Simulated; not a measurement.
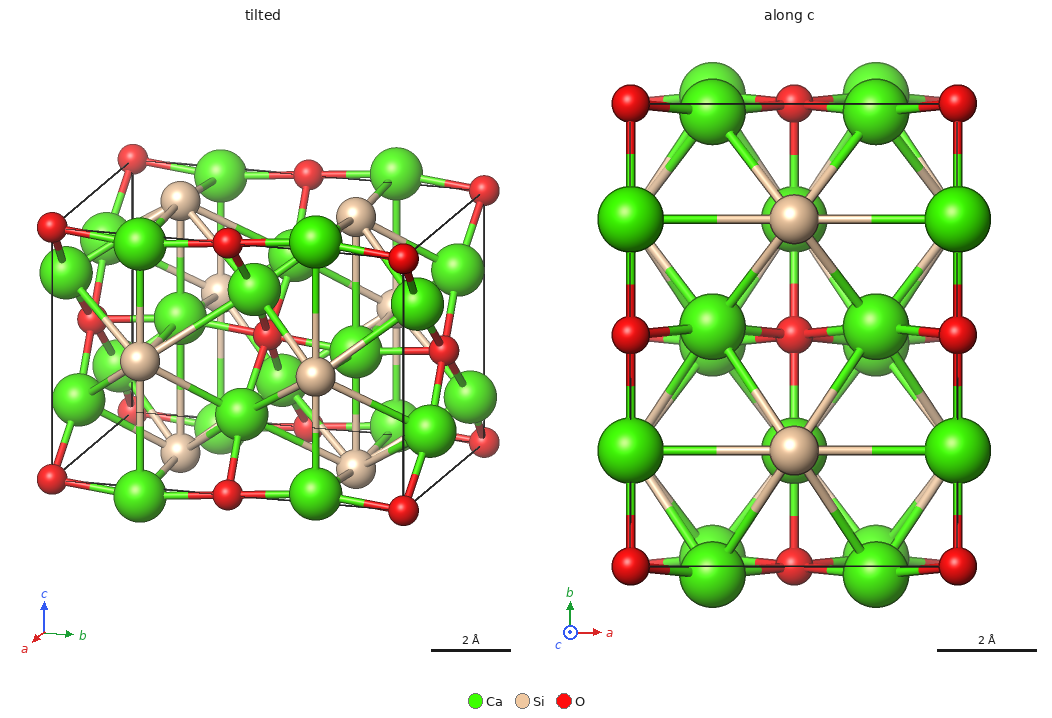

View slightly off an axis and along the c axis, drawn as a ball-and-stick model. Atoms at the boundary of the conventional unit cell (the box) are drawn once for each face, edge or corner they touch.

Ca3SiO, space group Imma (No. 74), a = 6.636 Å, b = 9.388 Å, c = 6.658 Å, α = 90.00°, β = 90.00°, γ = 90.00°. Origin of the cell: a structure listed in the Materials Project. Earlier steps of the study may have refined or changed the cell and positions. The program was used for an electronic-structure calculation on it.

This one geometry was computed with an electronic-structure code (DFT, plane waves, PAW) at three levels of theory: PBE, HSE06 and r2SCAN. It was relaxed beforehand with r2SCAN.

How does the band gap change with the level of theory?

Answer. PBE: a gap of 0.06 eV, direct; r2SCAN: a gap of 0.29 eV, direct; HSE06: a gap of 0.58 eV, direct.

Collect the results in a table.

Answer.
| level | cutoff (eV) | k-mesh of the run's cell | gap (eV) | pressure (GPa) |
| --- | --- | --- | --- | --- |
| PBE | 420 | 6×6×6 | 0.06 | 0.8 |
| HSE06 | 420 | 4×4×4 | 0.58 | 0.3 |
| r2SCAN | 500 | 6×6×6 | 0.29 | 0.0 |

Gaps are taken on the k-mesh or band path of each run.

Wall time of the runs with 10 atoms in the input: PBE band structure, 12 s; r2SCAN single point, 15 s; HSE06 single point, 3 min. They ran on 4 threads of Arm Neoverse V2. This isn't a like-for-like benchmark. The hosts were shared with other jobs. The program was a development build.
